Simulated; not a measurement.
## Run report: AlGaN2, geometry relaxation

System: AlGaN2 (P-4m2, 4 atoms in the cell).
Method: DFT r2SCAN, scalar-relativistic, plane waves, PAW, no spin polarisation.

The structure derives from a Materials Project entry. It belongs to a series of runs on one base structure; here: volume × 0.97, shape and atoms relaxed.

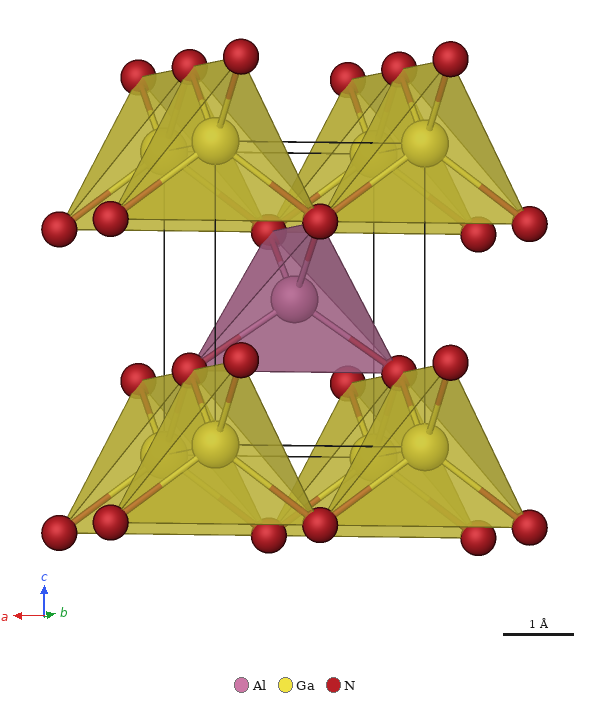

Fig. 1: The starting structure (polyhedral view of the cell of the calculation, seen at an oblique angle; polyhedra are completed across the faces of the cell).

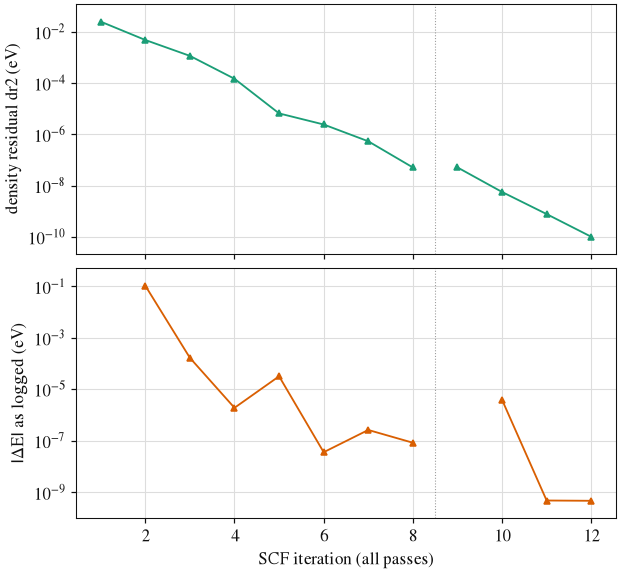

Fig. 2: Convergence of the self-consistent field: density residual dr2 and size of the energy change against the SCF iteration. The dotted lines part the SCF passes of the relaxation: geometry steps, rejected trials and re-solves on a re-selected basis. The passes take 8 and 4 iterations.

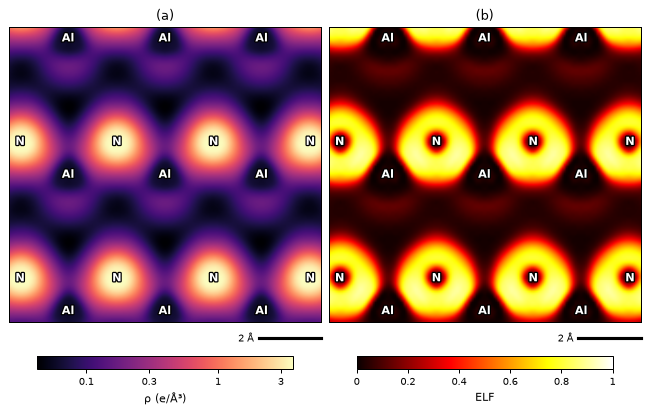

Fig. 3: (a) valence electron density; (b) ELF on the (100) plane of the conventional cell. Atoms in the plane: Al and N. Al–N (1.87 Å): ρ at the midpoint is about 0.72 e/Å³; the ELF peaks at about 0.90 between the atoms, which marks a shared but strongly polarised pair. Away from the nuclei the density in this plane falls to 0.04 e/Å³ at its lowest. The fields are those of the smooth PAW valence density.

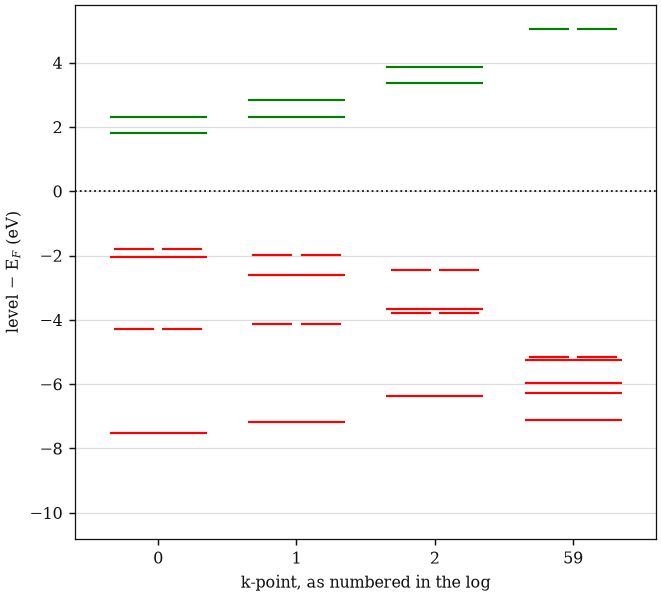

Fig. 4: Kohn–Sham levels near the Fermi level (dotted) at the few k-points that the log prints; levels within 0.02 eV of each other stand side by side. Among these points the highest filled and lowest empty levels are 3.61 eV apart, which is the gap on the mesh.

The input that produced these results follows, with the program's output.

Input file:
```yaml
crystal:
  lattice:
    - [3.1068219653, 0.0, 0.0]
    - [0.0, 3.1068219653, 0.0]
    - [0.0, 0.0, 4.3776834072]
  atoms:
    - { symbol: Al, position: [0.5, 0.5, 0.5] }
    - { symbol: Ga, position: [0.0, 0.0, 0.0] }
    - { symbol: "N", position: [0.5, 0.0, 0.7390831713] }
    - { symbol: "N", position: [0.0, 0.5, 0.2609168287] }
basis:
  ecutwfc: 500
kpoints:
  mp_grid: { grid: [8, 8, 6] }
hamiltonian:
  xc: r2scan
scf:
  occupations: { method: gaussian, width: 0.02 }
output:
  forces: true
  stress: true
  eigenvalues: true
  write_density: true
  write_potential: true
  elf: true
  volumetric_format: npy
relax:
  adjacent_minimum: "off"
  f_tol: 0.01
  max_steps: 30
  cell: { stress_tol: 0.1, fix: [volume] }
```

Run as:
```bash
dft run input.yaml --threads 1 --pin off --max-ram 2560MiB --backend cpu --events-out ev --progress --plain --runs-dir out
```

Log:
```
Engine: dft, x86_64-unknown-linux-gnu
Pseudopotentials: kind: paw
Pseudopotential: Al, paw, valence charge 3, recommended cutoff 500 eV (meta_gga), Al.paw
Pseudopotential: Ga, paw, valence charge 13, recommended cutoff 500 eV (meta_gga), Ga.paw
Pseudopotential: N, paw, valence charge 5, recommended cutoff 500 eV (meta_gga), N.paw
Functional definition: r2SCAN
  parameter k0 = 0.174
  parameter k1 = 0.065
  parameter a1 = 4.9479
  exchange = r2scan_x(k0 = k0, k1 = k1, a1 = a1)
  correlation = r2scan_c
Crystal: 4 atoms, lattice volume = 42.255 Å³
Basis set: ecut = 500 eV, 1059 PW (Γ), exchange–correlation on 96×96×128 points (64 copies of the dense FFT grid, shifted against one another)
Bands: 17, of which v1, the nominal top of the filled ones, is band 13 counted from 1 (12 counted from 0)
Symmetry: 8 space group operations
Space group: P-4m2 (ITA 115), of the structure as read, at distance tolerance 3.5e-5 Å
k-points: 60 of 384 (time reversal used)
Non-local potential: Al, projectors of the file, l = 0: 2, l = 1: 2, l = 2: 1
Non-local potential: Ga, projectors of the file, l = 0: 2, l = 1: 2, l = 2: 3, l = 3: 1
Non-local potential: N, projectors of the file, l = 0: 2, l = 1: 2, l = 2: 1
PAW form: soft (Blöchl's): semilocal exchange-correlation on the pseudo side does not see the compensation charge
PAW frozen core: Al, regenerated for the run's functional (the file was generated under x = pbe(κ = 0.804, μ = 0.2195149727645171), c = pbe(β = 0.06672455060314922))
PAW frozen core: Ga, regenerated for the run's functional (the file was generated under x = pbe(κ = 0.804, μ = 0.2195149727645171), c = pbe(β = 0.06672455060314922))
PAW frozen core: N, regenerated for the run's functional (the file was generated under x = pbe(κ = 0.804, μ = 0.2195149727645171), c = pbe(β = 0.06672455060314922))
PAW one-centre angular grid: Al, 302 points (default); XC on 160 Gauss nodes
PAW one-centre angular grid: Ga, 590 points (default); XC on 160 Gauss nodes
PAW one-centre angular grid: N, 302 points (default); XC on 160 Gauss nodes
Initial density: superposition of atomic densities (neutral atoms: chi_scale 0, normalization atom), corrected by the library's trained network
Initial wavefunctions: pseudopotential atomic-orbital guess
Functional: x = r2scan, c = r2scan; τ floored in thin density (d = 2e-4 eV/Å³)
SCF iter   1: F=—  HF=-5104.674474 eV  |F-HF|=—  |Δ(HF+E_count)|=         —  Δρ=9.93e-3  dr2=2.49e-2  dr2_τ=2.73e-1  ethr=1.77e-3  ⟨swp⟩=6.1  Hψ=5431  notcnv=0
preconditioner: auto → none  [insulator: Δε(μ)=3.548 eV  Ē_g=16.990 eV  σ=0.020 eV  W_gap=1.00  n_scr=14 (ndim 8)  ℏωp=29.1 eV  f_vac=0.000  D(μ)=0.00/eV (n_scr^D=0)  ε∞_Penn≈3.9]
SCF iter   2: F=—  HF=-5104.781872 eV  |F-HF|=—  |Δ(HF+E_count)|=   1.07e-1  Δρ=4.46e-3  dr2=4.79e-3  dr2_τ=1.86e-4  ethr=9.59e-5  ⟨swp⟩=3.0  Hψ=2738  notcnv=0
SCF iter   3: F=—  HF=-5104.781704 eV  |F-HF|=—  |Δ(HF+E_count)|=   1.68e-4  Δρ=2.76e-3  dr2=1.15e-3  dr2_τ=6.89e-5  ethr=1.84e-5  ⟨swp⟩=2.0  Hψ=1921  notcnv=0
SCF iter   4: F=—  HF=-5104.781706 eV  |F-HF|=—  |Δ(HF+E_count)|=   1.92e-6  Δρ=5.65e-4  dr2=1.47e-4  dr2_τ=4.75e-5  ethr=4.43e-6  ⟨swp⟩=2.0  Hψ=1910  notcnv=0
SCF iter   5: F=—  HF=-5104.781674 eV  |F-HF|=—  |Δ(HF+E_count)|=   3.23e-5  Δρ=1.29e-4  dr2=6.55e-6  dr2_τ=3.99e-7  ethr=5.66e-7  ⟨swp⟩=2.1  Hψ=1745  notcnv=0
SCF iter   6: F=—  HF=-5104.781674 eV  |F-HF|=—  |Δ(HF+E_count)|=   3.62e-8  Δρ=7.52e-5  dr2=2.42e-6  dr2_τ=1.42e-7  ethr=2.52e-8  ⟨swp⟩=2.0  Hψ=1793  notcnv=0
SCF iter   7: F=—  HF=-5104.781674 eV  |F-HF|=—  |Δ(HF+E_count)|=   2.65e-7  Δρ=3.53e-5  dr2=5.35e-7  dr2_τ=7.00e-9  ethr=9.30e-9  ⟨swp⟩=2.0  Hψ=1386  notcnv=0
SCF iter   8: F=-5104.781673 eV  HF=-5104.781673 eV  |F-HF|=2.92e-8  |Δ(HF+E_count)|=   8.45e-8  Δρ=1.08e-5  dr2=5.10e-8  dr2_τ=1.02e-9  ethr=3.85e-10  ⟨swp⟩=6.0  Hψ=6039  notcnv=0
SCF 1 converged in 8 iterations: F = -5104.781673 eV  dr2 = 5.10e-8
  greatest PAW one-centre occupation: 0.995 electrons in one spin orbital (limit 2), on the Ga atom at site 1 (counted from 0), in its partial waves of l = 2
relax step   1: F+E_penalty+E_count = -5104.78167344 eV  Δ(F+E_penalty+E_count) = +0.000e0 eV  max|allowed force component| = 6.781e-3 eV/Å  Δτ_max = 0.0000 Å  P = +6.608 GPa  Ω = 42.255 Å³  fix = [volume]  reactions: volume +6.608 GPa  (8 SCF iters, dr2 threshold 1.00e-7 eV, accepted)
Initial density: handed on by an earlier stage of this run
Initial wavefunctions: pseudopotential atomic-orbital guess (no wavefunctions were taken with the density)
iter 1 solved again at ethr=2.19e-8 eV; its pass at ethr=3.10e-3 eV (dr2=5.68e-6 eV) is discarded
SCF iter   1: F=—  HF=-5104.781677 eV  |F-HF|=—  |Δ(HF+E_count)|=         —  Δρ=1.08e-5  dr2=5.12e-8  dr2_τ=1.03e-9  ethr=2.19e-8  ⟨swp⟩=3.0  Hψ=8344  notcnv=0
preconditioner: auto → none  [insulator: Δε(μ)=3.605 eV  Ē_g=16.875 eV  σ=0.020 eV  W_gap=1.00  n_scr=14 (ndim 8)  ℏωp=29.1 eV  f_vac=0.000  D(μ)=0.00/eV (n_scr^D=0)  ε∞_Penn≈4.0]
SCF iter   2: F=—  HF=-5104.781673 eV  |F-HF|=—  |Δ(HF+E_count)|=   3.94e-6  Δρ=5.27e-6  dr2=5.64e-9  dr2_τ=2.15e-9  ethr=1.97e-10  ⟨swp⟩=2.0  Hψ=1758  notcnv=0
SCF iter   3: F=—  HF=-5104.781673 eV  |F-HF|=—  |Δ(HF+E_count)|=  4.81e-10  Δρ=2.07e-6  dr2=7.74e-10  dr2_τ=6.02e-11  ethr=2.17e-11  ⟨swp⟩=2.5  Hψ=1590  notcnv=0
SCF iter   4: F=-5104.781673 eV  HF=-5104.781673 eV  |F-HF|=9.46e-11  |Δ(HF+E_count)|=  4.69e-10  Δρ=6.51e-7  dr2=1.01e-10  dr2_τ=1.97e-12  ethr=1.00e-12  ⟨swp⟩=6.0  Hψ=4699  notcnv=0
SCF 2 converged in 4 iterations: F = -5104.781673 eV  dr2 = 1.01e-10
relax step   2: F+E_penalty+E_count = -5104.78167346 eV  Δ(F+E_penalty+E_count) = -2.098e-8 eV  max|allowed force component| = 6.812e-3 eV/Å  Δτ_max = 0.0000 Å  P = +6.608 GPa  Ω = 42.255 Å³  fix = [volume]  reactions: volume +6.608 GPa  stress off target by 3.84e-2 GPa on what of the cell is left free  SCF on the basis re-selected at this cell (its energy is not comparable with the rows above)  (4 SCF iters)
basis re-selected at this cell: Δ(F+E_penalty+E_count) = -2.098e-8 eV, ΔP = +0.001 GPa vs the last step (what re-selecting the basis moved, of the pressure what is left beyond the Pulay correction that the steps carried, after the strain that the cell walked since its last selection, with what the two solves' SCF thresholds leave and, on support functions, any second-order correction that the steps lacked; it is no measure of the basis error at this ecutwfc). This SCF's stress stands 3.84e-2 GPa from its target on what of the cell is left free (relax.cell.stress_tol is 1.00e-1 GPa) and its largest allowed force component is 6.81e-3 eV/Å (relax.f_tol is 1.00e-2 eV/Å): within both
SCF converged after 4 iterations
Free energy (F): -5104.781673 eV
Harris-Foulkes:  -5104.781673 eV  (|F-HF|=9.46e-11)
Internal energy: -5104.781673 eV  (E = F + TS)
E sigma→0 (E₀):  -5104.781673 eV
Fermi energy:    10.374741 eV
--- Per-component energies (eV) ---
  E_band       = -3.000973
  E_kinetic    = 410.288266
  E_local      = -2446.808295  (includes V_loc(G=0)·N_el)
  E_nonlocal   = 531.113518
  E_hartree    = 1113.899720
  E_xc         = -221.535351
  E_vxc        = -264.022966  (∫ρ·V_xc dr)
  E_paw        = -2739.807130  (= ΣΔE_a)
  E_vpaw       = -475.649930  (= ΣTr[D̂ρ^β])
  E_aug_tail   = -0.000005  (compensation charges beyond the density's cutoff)
  E_vtau       = 14.279543  (kinetic-family band-sum trace: ∫τ·v_τ [+ j·A + Jᵃ·Aᵃ] dr)
  E_ewald      = -1751.160088
  E_core_change = -0.772307  (= ΣΔE_core)
  E_smearing   = -0.000000  (= −TS)
  E_closure    = 0.000000  (closes the sum)
  Σ components = -5104.781673   (vs F -5104.781673, Δ=0.00e0)
--- Forces (eV/Å), atoms counted from 1 ---
  atom   1  Al    -0.00000000     0.00000000     0.00000000
  atom   2  Ga    -0.00000000     0.00000000     0.00000000
  atom   3  N      0.00000000     0.00000000    -0.00681157
  atom   4  N      0.00000000     0.00000000     0.00681157
  max |Σ_I F_I| component: 4.16e-17 eV/Å
--- Stress (GPa, compression-positive) ---
        6.627537       0.000000      -0.000000
        0.000000       6.627537       0.000000
       -0.000000       0.000000       6.569882
  P = ⅓ Tr σ = 6.6083 GPa (66.083 kbar)
--- Band table (eV; the first three rows and the last of 60) ---
  k-point 0: bands = ["-7.9537", "-6.2695", "-4.8121", "-4.8121", "-4.7429", "-4.5698", "-3.6951", "2.8518", "6.1019", "6.1019", "8.3408", "8.5721", "8.5721", "12.1773", "12.6949", "17.1455", "20.9349"]
  k-point 1: bands = ["-7.8298", "-6.3328", "-4.8143", "-4.8143", "-4.7394", "-4.5697", "-3.9175", "3.1923", "6.2295", "6.2295", "7.7785", "8.3852", "8.3852", "12.6709", "13.1975", "17.3034", "20.4607"]
  k-point 2: bands = ["-7.4916", "-6.5520", "-4.8186", "-4.8186", "-4.7256", "-4.5696", "-4.3336", "3.9930", "6.5755", "6.5755", "6.7051", "7.9244", "7.9244", "13.7301", "14.2341", "17.6428", "19.2850"]
  k-point 59: bands = ["-6.2836", "-6.2836", "-4.7962", "-4.6281", "-4.5924", "-3.3912", "-3.3912", "3.2701", "4.0876", "4.3999", "5.1281", "5.2192", "5.2192", "15.4343", "15.4343", "18.5933", "20.4403"]
--- Relaxed structure (1 steps of the walk, 1 accepted, 1 SCFs on fresh bases) ---
  F+E_penalty+E_count = -5104.78167346 eV   max|allowed force component| = 6.812e-3 eV/Å   (the final SCF, on the basis selected at the relaxed cell)
  cell:  # Å, volume = 42.2549 Å³
    - [3.1068219653, 0.0, 0.0]
    - [0.0, 3.1068219653, 0.0]
    - [0.0, 0.0, 4.3776834072]
  atoms:
    - { symbol: Al, position: [0.5, 0.5, 0.49999999999999994] }
    - { symbol: Ga, position: [0.0, 0.0, 0.0] }
    - { symbol: N, position: [0.5, 0.0, 0.7390831712999999] }
    - { symbol: N, position: [0.0, 0.5, 0.2609168287] }
```

Trajectory as extended XYZ (Å, eV, eV/Å), 2 frames, from step=1 to step=2:
```
4
Lattice="3.1068 0.0000 0.0000 0.0000 3.1068 0.0000 0.0000 0.0000 4.3777" Properties=species:S:1:pos:R:3:forces:R:3 step=1 energy=-5104.78167 pressure_GPa=6.61
Al    1.5534    1.5534    2.1888    0.0000   0.0000   0.0000
Ga    0.0000    0.0000    0.0000    0.0000   0.0000   0.0000
N     1.5534    0.0000    3.2355    0.0000   0.0000  -0.0068
N     0.0000    1.5534    1.1422    0.0000   0.0000   0.0068
4
Lattice="3.1068 0.0000 0.0000 0.0000 3.1068 0.0000 0.0000 0.0000 4.3777" Properties=species:S:1:pos:R:3:forces:R:3 step=2 energy=-5104.78167 pressure_GPa=6.61
Al    1.5534    1.5534    2.1888    0.0000   0.0000   0.0000
Ga    0.0000    0.0000    0.0000    0.0000   0.0000   0.0000
N     1.5534    0.0000    3.2355    0.0000   0.0000  -0.0068
N     0.0000    1.5534    1.1422    0.0000   0.0000   0.0068
```

Results in brief:

```csv
quantity,value
outcome,converged
space group (tolerance 0.01 Å),P-4m2 (115)
electrons treated,26
free energy,−5104.7817 eV
Fermi energy,10.375 eV
gap on the k-point mesh,3.61 eV
pressure,6.61 GPa
final volume,42.25 Å³
largest force (length of the vector) at the end,0.007 eV/Å
final cell,"a = 3.107 Å, b = 3.107 Å, c = 4.378 Å, α = 90.00°, β = 90.00°, γ = 90.00°"
hardware,"1 thread of Intel Xeon (Granite Rapids), 192 GiB of memory available, shared host"
wall time,9.3 s
peak memory,0.52 GiB
```

Notes:

The cell is under a pressure of 6.6 GPa at this level, so it is not at its volume of zero pressure.
